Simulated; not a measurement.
System: SiGe, space group P6_3mc (No. 186).

Starting cell:
```xyz
4
Lattice="3.7605 0.0000 0.0000 -1.8802 3.2567 0.0000 0.0000 0.0000 6.2283" Properties=species:S:1:pos:R:3 pbc="T T T"
Si    1.8802    1.0856    5.4438
Si    0.0000    2.1711    2.3297
Ge    1.8802    1.0856    3.1200
Ge    0.0000    2.1711    0.0059
```

Method: harmonic phonon frequencies at the zone centre with atoms at rest in the given cell, without the long-range term of polar modes, the three translations left out, imaginary frequencies are negative; plane waves with PAW datasets, Γ-centred k mesh. Level: PBEsol, no spin polarisation.

- wave cutoff: 420 eV
- k mesh: 12×12×6
- occupations: Gaussian
- smearing width: 0.01 eV
- pressure: 11 GPa
- phonon method: linear response

What does the calculation give for the zone-centre optical phonon frequencies (the three acoustic modes are left out)?

No frequency is imaginary, so the structure is stable to these displacements (zone-boundary modes weren't tested here). The highest mode lies at 450.1 cm⁻¹ (without the field of polar modes). The optical modes lie at 45.3 (×2), 251.6, 435.4, 444.7 (×2), 448.1 (×2), 450.1 cm⁻¹.

| frequency (cm⁻¹) |
| --- |
| 45.3 |
| 45.3 |
| 251.6 |
| 435.4 |
| 444.7 |
| 444.7 |
| 448.1 |
| 448.1 |
| 450.1 |

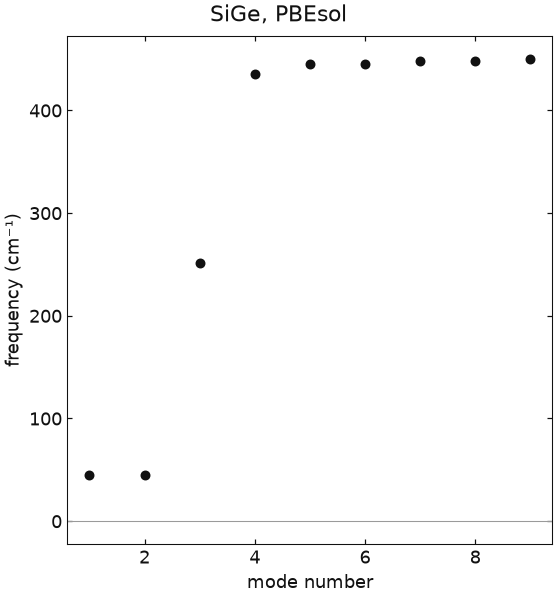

Caveats: a crossing between the sampled k points may be missed; gap may have closed between mesh points.

Timing: the PBEsol phonon run behind this took 2.2 min on one thread of Intel Xeon Platinum 8488C (Sapphire Rapids), with a peak memory of 1.7 GiB. Command: `dft run input.yaml --threads 1 --pin off --max-ram 3072MiB --backend cpu --events-out ev --progress --plain --runs-dir out`. The host was shared with other jobs. The program was a development build.
